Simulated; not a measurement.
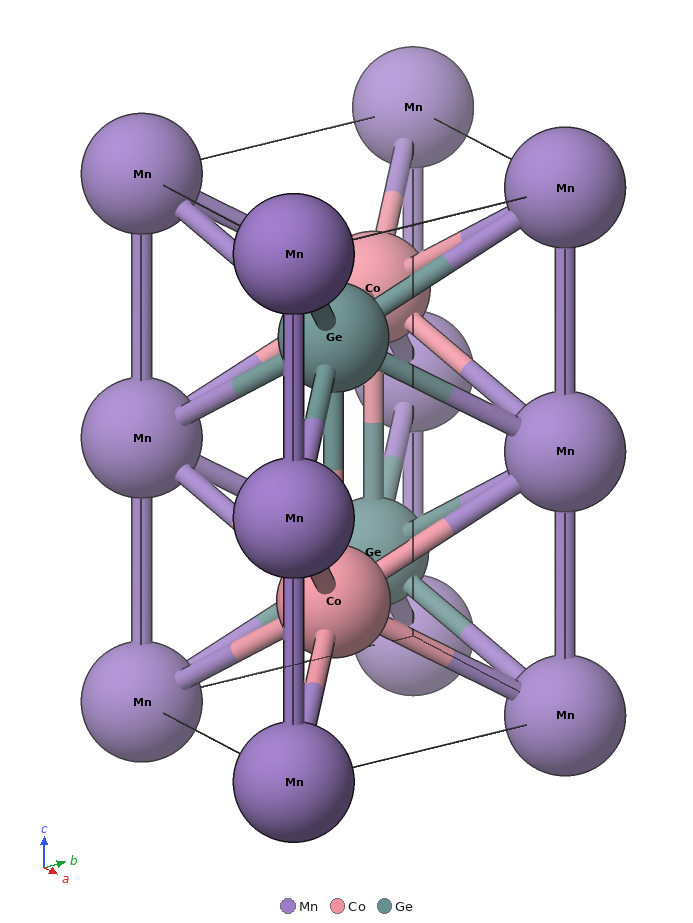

The image is a ball-and-stick drawing of a crystal, viewed slightly off an axis. The conventional unit cell is drawn as a box. Cell: a = 4.08 Å, b = 4.08 Å, c = 5.12 Å, α = 90.00°, β = 90.00°, γ = 120.00°.

Starting structure: a structure listed in the Materials Project. Earlier steps of the study may have refined or changed the cell and positions. It went into a calculation with the program.

> What is this?

Chemical formula MnCoGe. The atoms follow space group P6_3/mmc (No. 194); the Bravais lattice is primitive hexagonal. This arrangement goes by the name ZrBeSi type. With Z = 2, the cell contains 2 Mn, 2 Co, 2 Ge. Mn bonds to six Co, six Ge and two Mn (about 2.7 Å to Co, 2.7 Å to Ge, 2.6 Å to Mn). Each Co has six Mn and five Ge (about 2.7 Å to Mn, 2.4 to 2.6 Å to Ge). Each Ge has six Mn and five Co (about 2.7 Å to Mn, 2.4 to 2.6 Å to Co). The bonds build a three-dimensional framework.

Run with DFT PBE, scalar-relativistic, plane waves, PAW and these settings: plane-wave cutoff 420 eV, a 12×12×8 grid in reciprocal space, Gaussian smearing of 0.1 eV, collinear spins.

> Which atoms carry magnetic moments in this run, and how do they order?

The state reached is ferromagnetic. Sizes: Mn 2.7 μB and Co 0.5 μB; net moment 6.2 μB in the run's cell of 6 atoms.

> How large a gap does the method give, if there is one?

No gap: in this calculation bands cross the Fermi level.

> Give the Bader charge of each element.

Mn +0.47 e; Co -0.31 e; Ge -0.16 e.

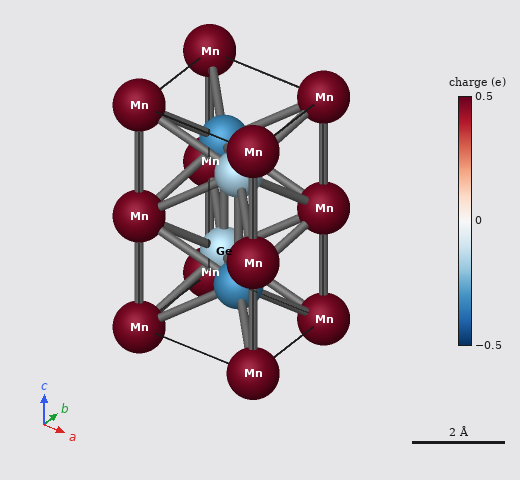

The atoms coloured by those charges. The run's cell of 6 atoms is drawn.

> Can this geometry be taken as optimised?

Yes. All forces vanish to within 0.01 eV/Å. The pressure is 0.0 GPa, close to zero.

Time and hardware: the run behind this (6 atoms in its input, 2 SCF iterations) took 2.3 min of wall time on one thread of Intel Xeon Platinum 8488C (Sapphire Rapids), with a peak memory of 0.92 GiB. Launch command: `dft run input.yaml --threads 1 --pin off --max-ram 2560MiB --backend cpu --events-out ev --progress --plain --runs-dir out`. The host was shared, so the time is rough. The program was a development build.
